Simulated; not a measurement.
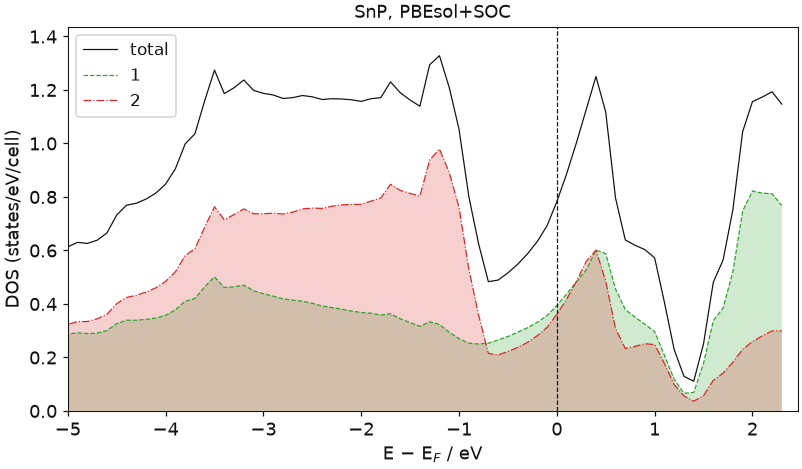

Density of states. Energies are counted from the Fermi level. The partial curves are projected on Löwdin-orthogonalised atomic shells.

System: rocksalt SnP, space group Fm-3m (No. 225), 2 atoms in the primitive cell; cubic a = 5.559 Å.

PBEsol, PseudoDojo standard (PBEsol files), spin-orbit coupling, no magnetisation, 8×8×8 k mesh in the self-consistent step, 980 eV cutoff, Methfessel-Paxton smearing of 0.1 eV.

Q: Assign each number in the legend. The candidates: P, Sn.

A: 1 is Sn; 2 is P.

Q: Metal or insulator, and how many states lie at the Fermi level?

A: It is a metal. The density of states at the Fermi level is about 0.8 per eV and cell (mean within 0.25 eV), or 0.4 per atom.

The density of states comes from the program's own step for it, whose mesh and broadening can differ from those of the self-consistent step. The cell comes from a database of computed structures, and whether it is the stable form of this composition wasn't checked.

Timing: the run behind this (2 atoms in its input) took 68 s (wall time) on one thread of Arm Neoverse V2. Launch command: `dft run input.yaml --threads 1 --pin off --max-ram 2560MiB --backend cpu --events-out ev --progress --plain --runs-dir out`. The host was shared, so the time is rough. The program was a development build.
